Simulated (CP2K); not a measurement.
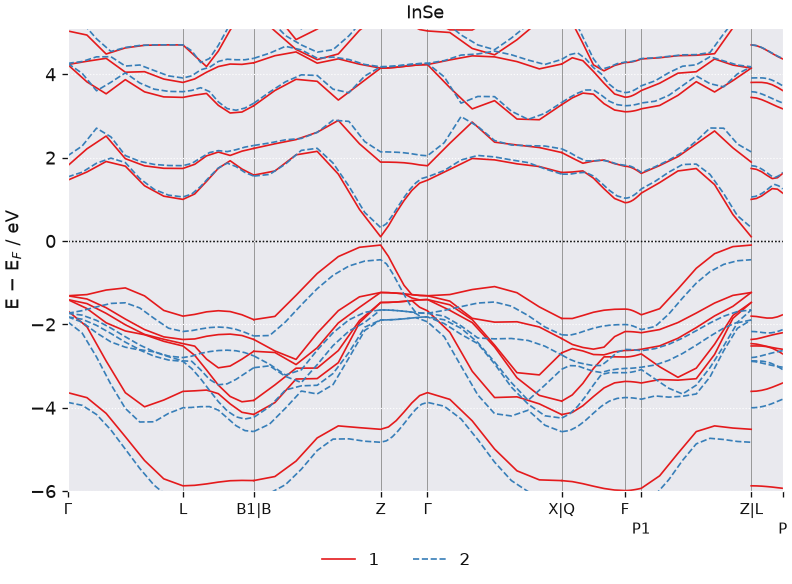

Band structures of InSe, space group R3m, 4 atoms in the primitive cell (a = 4.000 Å, c = 25.320 Å (hexagonal axes)), by two methods on the same cell. Each is counted from its own Fermi level.

Which curve is which? The methods: r2SCAN, LDA.

1 is LDA; 2 is r2SCAN. LDA gives a gap of 0.20 eV along the path and r2SCAN gives a gap of 0.77 eV along the path.

Settings. LDA: GTH_POTENTIALS In GTH-PADE-q13, Se GTH-PADE-q6; TZVP-MOLOPT-PBE-GTH basis, no spin polarisation, no spin-orbit coupling, 8×8×8 k mesh, Fermi-Dirac smearing of 0.1 eV (CP2K). r2SCAN: POTENTIAL_UZH In GTH-SCAN-q13, Se GTH-SCAN-q6; TZVP-MOLOPT-SCAN-GTH basis, no spin polarisation, no spin-orbit coupling, 8×8×8 k mesh, Fermi-Dirac smearing of 0.1 eV (CP2K 2026.2).

In reduced coordinates of the cell that was run, L is (0.5, 0, 0), B1 is (0.5, 0.179, −0.179), B is (0.821, 0.5, 0.179), Z is (0.5, 0.5, 0.5), X is (0.34, 0, −0.34), Q is (0.66, 0.34, 0), F is (0.5, 0.5, 0), P1 is (0.66, 0.66, 0.179) and P is (0.821, 0.34, 0.34). Bands are joined in order of energy. The basis of atomic orbitals isn't converged, which shifts gaps and empty levels. Spin-orbit coupling is left out, which matters for In and Se. LDA, GGA and most meta-GGA functionals understate gaps.

Wall times with 4 atoms in the input: LDA band structure, 2.1 min on 2 threads; r2SCAN band structure, 3 min on 3 MPI ranks. They ran on Arm Neoverse V2. Launch command of the longer: `OMP_NUM_THREADS=1 mpirun -n 3 cp2k.psmp -i inse_bands.inp -o inse_bands.out`. The times give a sense of scale, and aren't a controlled comparison. The hosts were shared with other jobs, which can slow a run.
